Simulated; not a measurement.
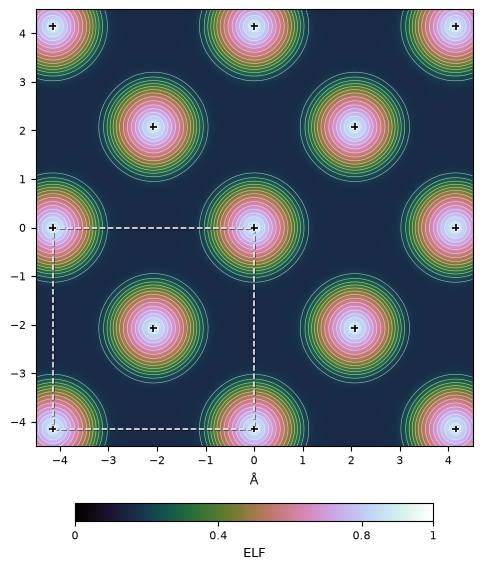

The ELF on a plane through atoms (crosses mark nuclei in the plane).

Level of theory: DFT PBE, scalar-relativistic, plane waves, PAW.

Candidates:
A. Al2In3Ga7Sb2N10, a = 6.31 Å, b = 7.81 Å, c = 8.16 Å, α = 73.48°, β = 88.43°, γ = 72.71°. Space group P1; a generated structure, not necessarily the stable one.
B. Ag, a = 4.15 Å, b = 4.15 Å, c = 4.15 Å, α = 90.00°, β = 90.00°, γ = 90.00°. Space group Fm-3m; a structure from a database of computed crystals, not necessarily the ambient phase; computed without spin polarisation.

> Which candidate gave the map?

Candidate B: Ag on the (100) plane of the conventional cell, which holds Ag. Ag–Ag (2.93 Å): the ELF is about 0.15 at the midpoint; no localised pair shows between them.

Wall-clock times: PBE cell relaxation, 4.8 s; PBE single point (24 atoms), 1.9 min. They ran on 4 threads of Intel Xeon Platinum 8259CL (Skylake/Cascade Lake). Each time covers all that its run computed. The hosts were shared with other jobs. The program was a development build.
